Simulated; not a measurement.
# Calculations on LiIn

## 1. A change

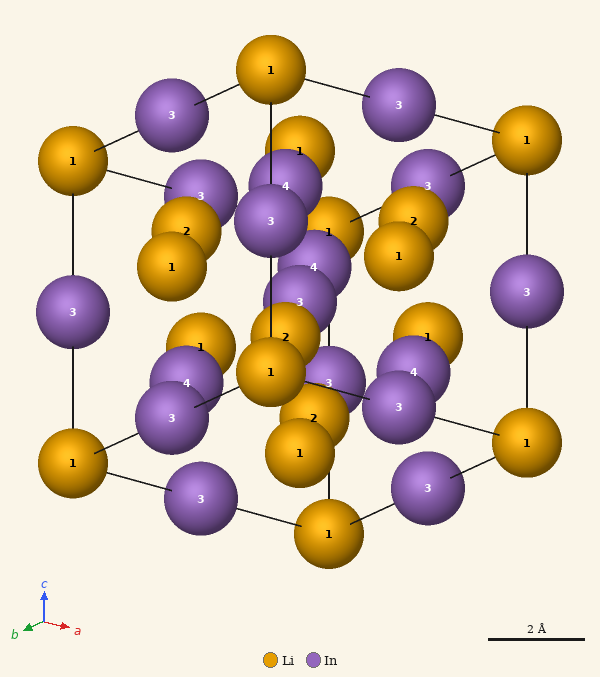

The starting point is a symmetric starting cell of LiIn. Style: spheres-only. Shown: the conventional cell (4 times the calculation's cell), from a free direction. Lengths and directions refer to the drawn axes.

These are results of an electronic-structure code, DFT PBE, scalar-relativistic, plane waves, PAW, not measurements. Set-up: plane-wave cutoff 420 eV; k-point mesh 12 × 12 × 12; occupations gaussian; smearing width 0.1 eV; no spin polarisation.

Change: All lengths are scaled by −3.8 % (volume −11.0 %), the atoms keeping their fractional coordinates. No relaxation follows. The starting cell wasn't computed here and needn't be at equilibrium, so pressure and forces aren't due to the change alone.

**What does the calculation give for the changed structure?**

The pressure is 8.3 GPa (not all of it need come from the change, since the unchanged cell can be under pressure at this level too). All forces vanish by symmetry. Some distances before and after: In–Li 3.393 → 3.264 Å, In–In 2.938 → 2.826 Å, Li–Li 2.938 → 2.826 Å, In–Li 2.938 → 2.826 Å. The space group stays Fd-3m (No. 227).

Drawn alike, the variant:

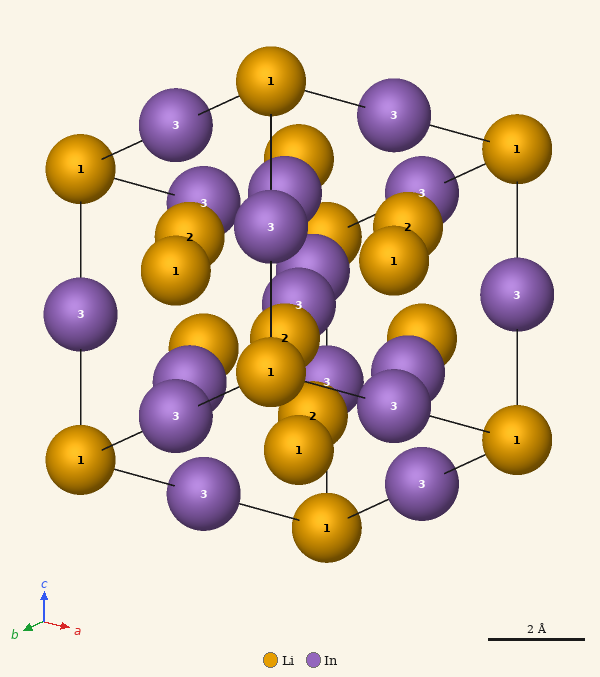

## 2. A change

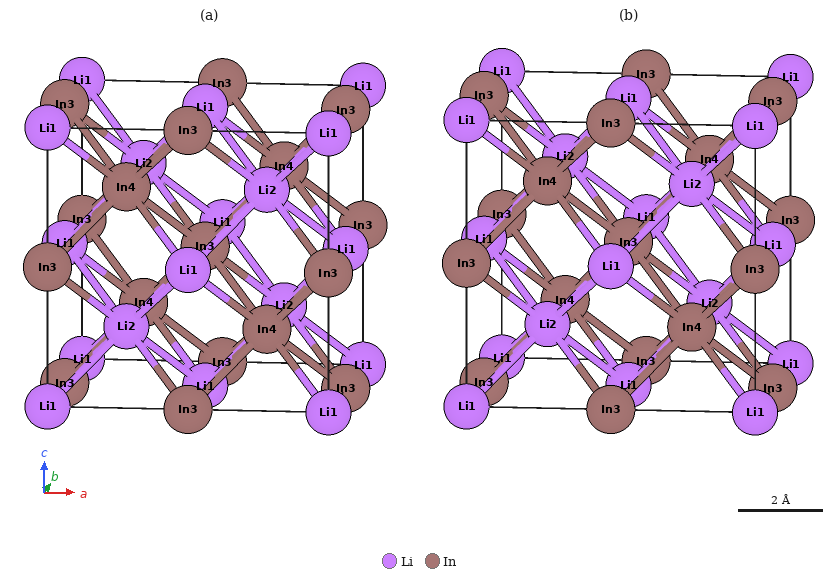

Left: a symmetric starting cell of LiIn. Right: the same structure after one change, at the same scale. Style: ball-and-stick. Shown: the conventional cell (4 times the calculation's cell), from a free direction. Lengths and directions refer to the drawn axes.

Computed with DFT PBE, scalar-relativistic, plane waves, PAW. Set-up: plane-wave cutoff 420 eV; k-point mesh 12 × 12 × 12; occupations gaussian; smearing width 0.1 eV; no spin polarisation.

Question: What was changed?

Answer: All lengths are scaled by +2.7 % (volume +8.3 %), the atoms keeping their fractional coordinates. No relaxation follows. The starting cell wasn't computed here and needn't be at equilibrium, so pressure and forces aren't due to the change alone.

Question: How do the computed properties respond?

Answer: The pressure is −0.9 GPa (not all of it need come from the change, since the unchanged cell can be under pressure at this level too). All forces vanish by symmetry. Some distances before and after: In–In 2.938 → 3.018 Å, In–Li 2.938 → 3.018 Å, Li–Li 2.938 → 3.018 Å. The space group stays Fd-3m (No. 227).

## 3. Distortion

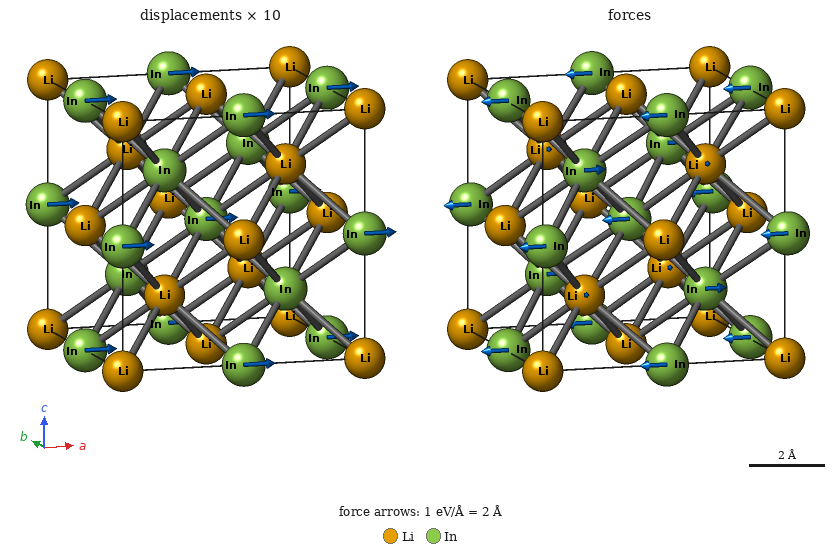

Left: a symmetric starting cell of LiIn, with blue arrows for the displacements applied to it. Right: the displaced structure with the computed forces. Style: ball-and-stick. Shown: the conventional cell (4 times the calculation's cell), slightly off an axis. Lengths and directions refer to the drawn axes.

Theory: DFT PBE, scalar-relativistic, plane waves, PAW. Settings: plane-wave cutoff 420 eV; k-point mesh 10 × 10 × 10; occupations gaussian; smearing width 0.1 eV; no spin polarisation.

**Where do the forces point?**

A single atom, In, is moved by 0.09 Å along +a. No relaxation follows. The starting cell wasn't computed here and needn't be at equilibrium, so pressure and forces aren't due to the change alone. The pressure is 2.0 GPa (not all of it need come from the change, since the unchanged cell can be under pressure at this level too). The principal stresses (compression positive) are 2.6 GPa along [0 1 1], 1.9 GPa along a, 1.4 GPa along [0 1 −1]. The largest force is 0.39 eV/Å, on an In atom. The forces mostly point back along the displacements (cosine −0.78). Some distances before and after: In–Li 2.938 → 2.887 to 2.991 Å, In–In 2.938 → 2.887 to 2.991 Å. The space group (tolerance 0.01 Å) goes from Fd-3m (No. 227) to Imm2 (No. 44).

## 4. Distortion

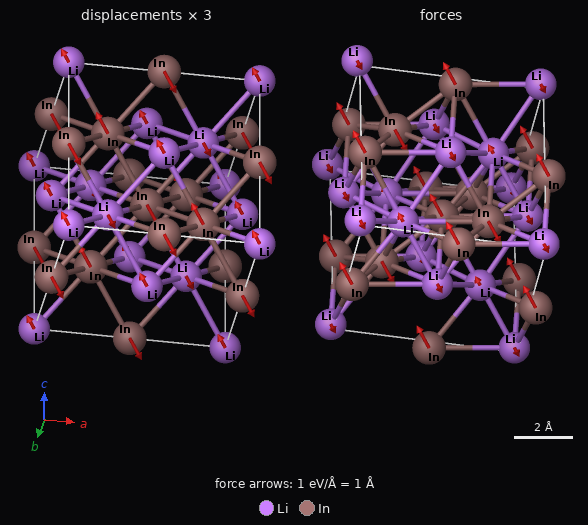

Left: a symmetric starting cell of LiIn, with red arrows for the displacements applied to it (without the part that the change of the cell carries along). Right: the displaced structure with the computed forces. Besides, the cell is strained by +0.5 % along [1 1 −1] and −5.5 % across it (volume −10.2 %). Style: ball-and-stick. Shown: the conventional cell (4 times the calculation's cell), from a free direction. Lengths and directions refer to the drawn axes.

Computed with DFT PBE, scalar-relativistic, plane waves, PAW. (plane-wave cutoff 420 eV; k-point mesh 12 × 12 × 10; occupations gaussian; smearing width 0.1 eV; no spin polarisation)

Where do the forces point?

Answer. Atoms are displaced by up to 0.30 Å (root mean square over those that move 0.25 Å) relative to the cell. No relaxation follows. The starting cell wasn't computed here and needn't be at equilibrium, so pressure and forces aren't due to the change alone. Among the bonded contacts that change: In–In 2.938 → 2.647 to 3.556 Å, In–Li 3.393 → 3.008 Å, Li–Li 2.938 → 2.575 to 2.952 Å, In–Li 2.938 → 2.839 to 2.842 Å. The space group (tolerance 0.01 Å) goes from Fd-3m (No. 227) to R-3m (No. 166). The pressure is 11.8 GPa (not all of it need come from the change, since the unchanged cell can be under pressure at this level too). The principal stresses (compression positive) are 7.2 GPa along [1 1 −1] and 14.0 GPa across it. The largest forces, 0.93 eV/Å, act on 2 In atoms of the calculation's cell. The forces point straight back along the displacements (cosine −0.99).

Timing: 4 timed runs behind this (PBE single point; inputs of 4 atoms) took 8.1 to 38 s of wall time each, on one thread (processor not recorded). Launch command: `dft run input.yaml --threads 1 --pin off --max-ram 1331MiB --backend cpu --events-out ev --progress --plain --runs-dir out`. The program was a development build.
